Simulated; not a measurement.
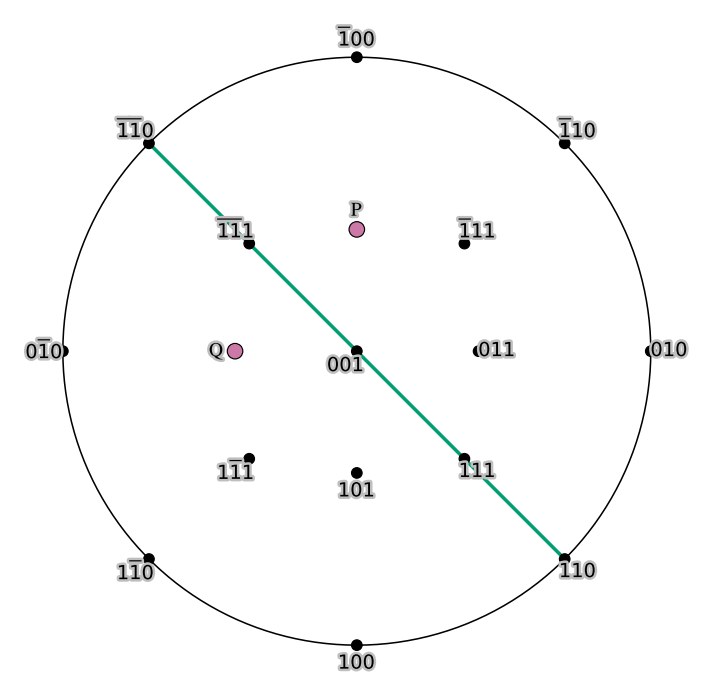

Stereographic projection of plane normals (upper hemisphere) centred on (0 0 1). Crystal: ZnO, the end point of a relaxation with the program, DFT PBE+D3(BJ), scalar-relativistic, plane waves, PAW; the starting structure was generated, so it need not be a known form of this composition. The drawing is computed from the coordinates (standard cell, symmetry found to 0.002 Å).

a = 4.294 Å, b = 4.294 Å, c = 4.294 Å, α = 90.00°, β = 90.00°, γ = 90.00°.

**Index the poles marked P, Q.**

P is (−1 0 1), 45.0° from the centre; Q is (0 −1 1), 45.0° from the centre.

**Which zone does the coloured great circle trace?**

The zone [1 −1 0]: its poles satisfy h − k = 0.

**What is the angle between the normals of (1 1 1) and (1 −1 0), and what are their d_hkl = 1/|g|?**

90.0°; d = 2.479 Å and 3.036 Å.

Cost: the PBE+D3(BJ) cell relaxation behind this (2 atoms in its input) took 7.2 s of wall time on one thread (processor not recorded). The program was a development build.
